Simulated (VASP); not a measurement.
System: zincblende AgI, space group F-43m, 2 atoms in the primitive cell.

```xyz
2
Lattice="0.0000 3.2365 3.2365 3.2365 0.0000 3.2365 3.2365 3.2365 0.0000" Properties=species:S:1:pos:R:3 pbc="T T T"
I     4.8548    4.8548    4.8548
Ag    0.0000    0.0000    0.0000
```

Level of theory: PBE, VASP PAW PBE potentials, release 64 (I, Ag), no spin polarisation, no spin-orbit coupling, 7×7×7 k mesh in the self-consistent step, 520 eV cutoff, Fermi-Dirac smearing of 0.05 eV; code VASP 6.6.1.

What does the calculation give for the electronic structure?

There is a gap; over the k points computed it is 1.34 eV. By projected weight, the top eV of the valence band is I p (48 %) and Ag d (47 %). The tallest peak in the window is at −3.1 eV; by projected weight it is Ag d almost alone (inside the spheres).

The density of states was taken on a 11×11×11 mesh with the tetrahedron method. Spin-orbit coupling is left out, which matters for I. LDA, GGA and most meta-GGA functionals understate gaps.

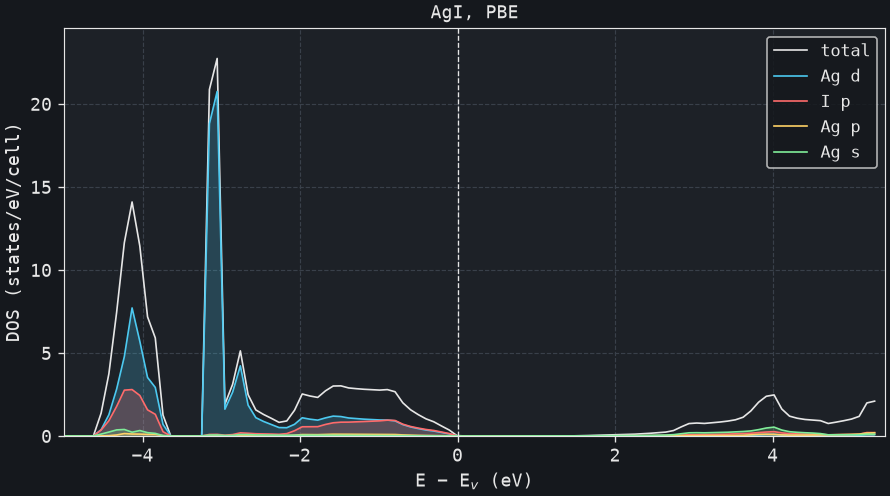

Density of states. Energies are counted from the top of the valence band. The partial curves are projected inside the PAW spheres; the rest of the total lies in parts that aren't drawn and between the spheres.

Cost: the VASP run behind this (2 atoms in its input) took 30 s on one MPI rank of Intel Xeon Platinum 8488C (Sapphire Rapids). Command: `mpirun -np 1 vasp_std > vasp.out`. The host was shared with other jobs.
